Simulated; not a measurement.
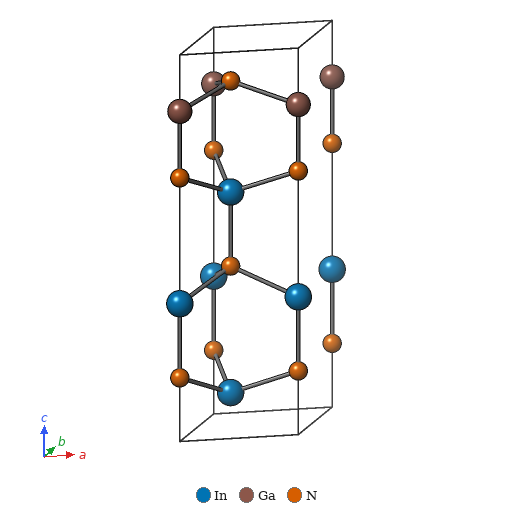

System: In₃GaN₄, space group P3m1 (No. 156). The picture shows the cell.

Structure:
```
CELL_PARAMETERS angstrom
-3.44675 0.00000 0.00000
-1.72337 -2.98497 0.00000
0.00000 0.00000 11.23484
ATOMIC_POSITIONS crystal
In 0.00000 0.00000 0.35639
In 0.33333 0.33333 0.61570
In 0.33333 0.33333 0.09688
Ga 0.00000 0.00000 0.85393
N 0.00000 0.00000 0.68215
N 0.00000 0.00000 0.16486
N 0.33333 0.33333 0.90315
N 0.33333 0.33333 0.42414
```

Method: rigid opening of a crystal across a plane by lengthening cell vector c along the normal, one cut a cell, unrelaxed, by plane-wave density functional theory with PAW datasets, free energies less that of the undisturbed cell; scalar-relativistic. Level: PBEsol, no spin polarisation.

- wave cutoff: 420 eV
- k mesh: 13×13×4
- occupations: Gaussian
- smearing width: 0.15 eV
- k shift: (0, 0, 0) (mesh steps)
- start: relaxed
- height of the cut: 0 (fraction of cell vector c)

What does the calculation give for the separation energy and traction against opening? The opening takes the values −0.30, −0.15, 0.00, 0.25, 0.50, 0.75, 1.00, 1.50, 2.00, 3.00, 4.50, 6.00 Å.

The energy levels off at about 4440 mJ/m², the work of separating the two rigid halves, or 2220 mJ/m² for each new face on average. The energy rises on both sides of the starting structure, which is therefore the lowest of these points. The separation energy is 1168.2 mJ/m² at opening −0.30 Å and 4438.3 mJ/m² at 6.00 Å; the lowest computed point is at opening 0.00 Å (0.0 mJ/m²). The traction goes from −98 GPa at opening −0.30 Å to 0 GPa at 6.00 Å, not monotonically, with a high of 29 GPa at 0.50 Å.

| opening (Å) | separation energy (mJ/m²) | traction (GPa) |
| --- | --- | --- |
| −0.30 | 1168.2 | −98 |
| −0.15 | 227.6 | −34 |
| 0.00 | 0.0 | 0 |
| 0.25 | 351.7 | 23 |
| 0.50 | 1025.5 | 29 |
| 0.75 | 1730.7 | 27 |
| 1.00 | 2362.5 | 23 |
| 1.50 | 3314.9 | 15 |
| 2.00 | 3881.5 | 8 |
| 3.00 | 4296.6 | 2 |
| 4.50 | 4406.3 | 0 |
| 6.00 | 4438.3 | 0 |

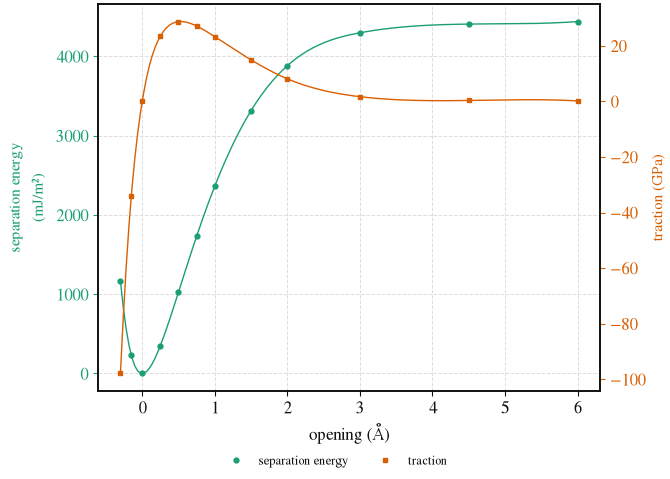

Note: no spin polarisation, a magnetic state may lie lower.

Time and hardware: 12 of the runs behind this (PBEsol single point; inputs of 8 atoms) took 15 to 45 s of wall time each (median 22 s), on 2 threads of virtual AMD Turin (Zen 5). Launch command: `dft run input.yaml --threads 2 --pin off --max-ram 5120MiB --backend cpu --events-out ev --progress --plain --runs-dir out`. The hosts were shared, and the program was a development build.
